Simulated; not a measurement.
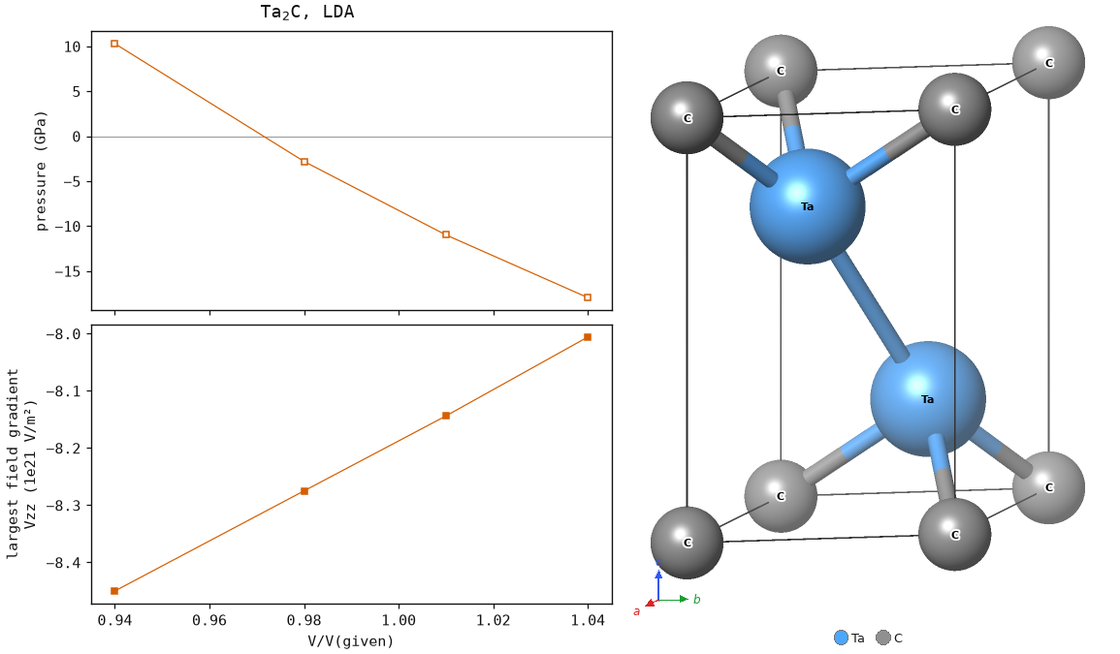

The picture above shows the pressure and largest field gradient Vzz against V/V(given) for Ta₂C, space group P-3m1 (No. 164). The conventional cell is drawn beside the plot.

Cell as given: a = 3.106 Å, b = 3.106 Å, c = 4.946 Å, α = 90.00°, β = 90.00°, γ = 120.00°; 3 atoms.

Method: periodic Kohn-Sham DFT of a crystal at fixed atoms, scaled to the stated factor times the given cell; pressure positive in compression. Level: LDA.

method all-electron PAW; relativity scalar; k mesh 15×15×8; occupations Fermi–Dirac; smearing width 0.03 eV; nucleus Gaussian.

V(given) is 13.77 Å³/atom.

Tabulate the plotted points.

| V/V(given) | pressure (GPa) | largest field gradient Vzz (1e21 V/m²) |
| --- | --- | --- |
| 0.94 | 10.3 | −8.450 |
| 0.98 | −2.8 | −8.275 |
| 1.01 | −11.0 | −8.144 |
| 1.04 | −18.0 | −8.006 |

Caveats: field gradient without spin-orbit coupling on heavy atoms; no gap: field gradients move with the k mesh; no spin-orbit coupling on heavy atoms; the atomic fractions, and in a volume scan the shape, are frozen while scaling, which makes layered, chain and framework solids too stiff.

Time and hardware: 4 timed runs behind this (inputs of 3 atoms) took 92 to 99 s of wall time each, on one thread of Arm Neoverse V2. Launch command: `dft run input.yaml --threads 1 --pin off --max-ram 4096MiB --backend cpu --events-out ev --progress --plain --runs-dir out`. The hosts were shared, so the times are rough. The program was a development build.
